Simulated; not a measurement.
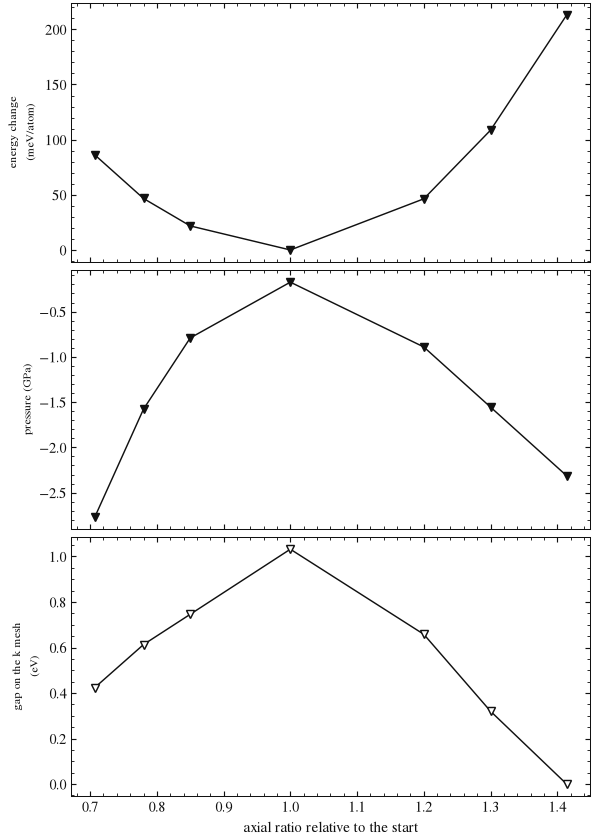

**Figure.** Energy change, pressure and gap on the k mesh against relative axial ratio for CdSe, space group F-43m (No. 216).

The energy change is 86 meV/atom at relative axial ratio 0.707 and 213 meV/atom at 1.414; the lowest computed point is at relative axial ratio 1.000 (0 meV/atom). The pressure goes from −2.769 GPa at relative axial ratio 0.707 to −2.313 GPa at 1.414, not monotonically, with a high of −0.175 GPa at 1.000. The gap on the k mesh is zero at relative axial ratio 1.414 and open elsewhere, at most 1.032 eV at 1.000.

Method: deformation of a crystal at fixed volume, lengths along the axis scaled against those across it, fractional coordinates fixed, by plane-wave density functional theory with PAW datasets, free energies less that of the undisturbed cell, pressure positive in compression; scalar-relativistic. Level: r2SCAN, no spin polarisation.

- wave cutoff: 500 eV
- k mesh: 8×8×8
- occupations: Gaussian
- smearing width: 0.05 eV
- k shift: (0, 0, 0) (mesh steps)
- start: as given
- path: tetragonal
- axis direction: (0, 0, 1) (Cartesian unit vector)

The given structure:
```
CELL_PARAMETERS angstrom
0.00000 3.07027 3.07027
3.07027 0.00000 3.07027
3.07027 3.07027 0.00000
ATOMIC_POSITIONS crystal
Cd 0.00000 0.00000 0.00000
Se 0.75000 0.75000 0.75000
```

Keep in mind: gap closes along the scan on a mesh chosen for the insulator; reference crystal is not relaxed.

Timing: 7 of the runs behind this (r2SCAN single point; inputs of 2 atoms) took 6.7 to 14 s of wall time each (median 13 s), on one thread (processor not recorded). Launch command: `dft run input.yaml --threads 1 --pin off --max-ram 1228MiB --backend cpu --events-out ev --progress --plain --runs-dir out`. The program was a development build.
